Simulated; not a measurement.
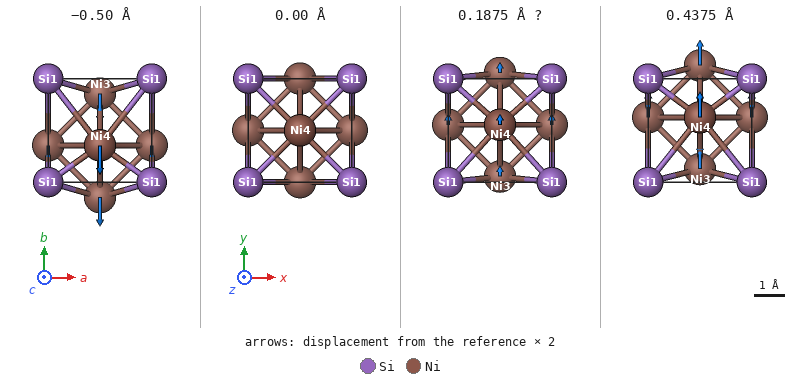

Crystalline SiNi$_{3}$ (Pm-3m): the whole Ni sublattice is shifted rigidly, along Cartesian [0 1 0], all else fixed. Style: ball-and-stick. Shown: the cell of the calculation, along the c axis. Blue arrows: displacements from the reference.

Computed with an electronic-structure code, DFT PBEsol, scalar-relativistic, plane waves, PAW. Set-up: plane-wave cutoff 420 eV; k-point mesh 14 × 14 × 14; occupations gaussian; smearing width 0.15 eV; no spin polarisation. Energies (free energies at the smearing named) are counted from the relaxed crystal.

```
displacement (Å)  ΔE (meV/cell)
         −0.5000            927
         −0.2500            200
          0.0000              0
          0.0625             12
          0.1250             48
          0.1875              ?
          0.3125            323
          0.3750            482
          0.4375            682
```

**One row is withheld. What is its energy?**

A straight line between the two neighbours gives 140 meV/cell. A cubic through the four nearest rows (0.0625, 0.1250, 0.3125, 0.3750) gives, with Lagrange weights, (−0.3000)(12) + (1.0000)(48) + (0.5000)(323) + (−0.2000)(482) = 110 meV/cell. The calculation gives 110 meV/cell, so the cubic is right to the digits shown and the straight line 30 meV/cell too high, as the curve bends upwards here.

The whole profile:

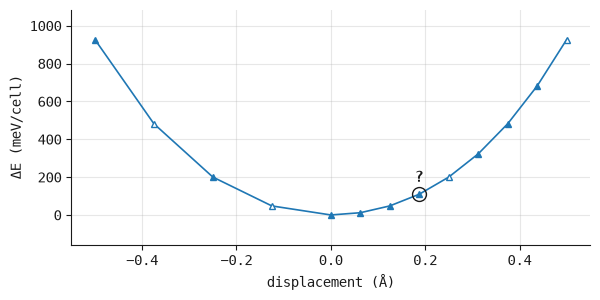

Limits of the set-up: an element that often carries a moment was run without spin polarisation.

Time and hardware: 9 of the runs behind this (PBEsol single point; inputs of 4 atoms) took 14 to 47 s of wall time each (median 32 s), on one thread of Intel Xeon Platinum 8259CL (Skylake/Cascade Lake). Launch command: `dft run input.yaml --threads 1 --pin off --max-ram 2560MiB --backend cpu --events-out ev --progress --plain --runs-dir out`. The hosts were shared, so the times are rough. The program was a development build.
